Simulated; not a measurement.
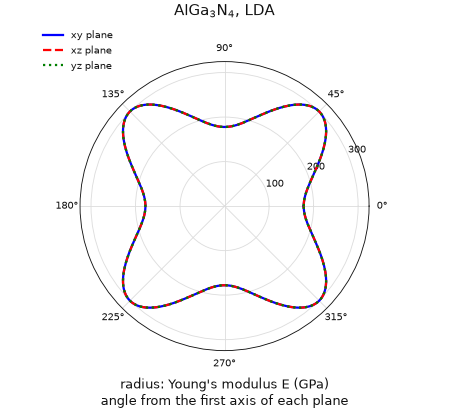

The figure shows the Young's modulus as a function of direction in the xy, xz and yz planes for AlGa₃N₄, space group P-43m (No. 215).

Cell as given: a = 4.427 Å, b = 4.427 Å, c = 4.427 Å, α = 90.00°, β = 90.00°, γ = 90.00°; 8 atoms.

Calculation: elastic stress-strain coefficients at zero temperature from small strains of the given cell, Voigt order xx yy zz yz xz xy, Cartesian axes of the cell vectors; plane waves with PAW datasets, Γ-centred k mesh. Level: LDA, no spin polarisation.

```tsv
setting	value
wave cutoff	420 eV
k mesh	6×6×6
occupations	fixed
ions	relaxed
strain amplitude	0.002
```

This calculation gives: bulk modulus 204.2 GPa, shear modulus 114.1 GPa, least Young's modulus over all directions 177.8 GPa and largest 390.5 GPa.

Now the level changes from LDA to PBEsol, and the cell is that level's own (11.15 against 10.84 Å³/atom). What happens?

The bulk modulus falls from 204.2 to 191.4 GPa (−6.3 %), the shear modulus falls from 114.1 to 108.2 GPa (−5.2 %), the least Young's modulus over all directions falls from 177.8 to 168.6 GPa (−5.2 %) and the largest falls from 390.5 to 369.1 GPa (−5.5 %).

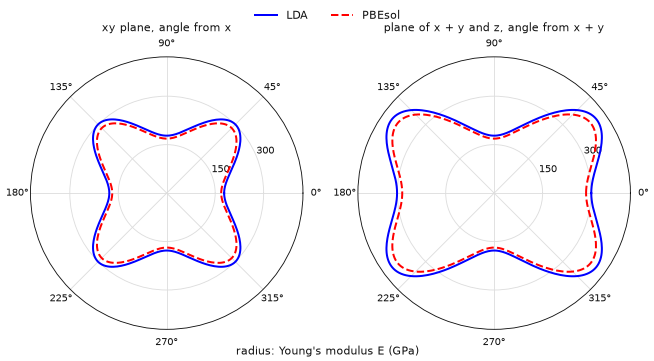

The two results together.

Wall time of the runs with 8 atoms in the input: LDA elastic-constant run, 5.8 min; PBEsol elastic-constant run, 7 min. They ran on 2 threads of Intel Xeon at 2.5 GHz (Skylake/Cascade Lake). Each time covers all that its run computed. The hosts were shared, so the times are rough. The program was a development build.
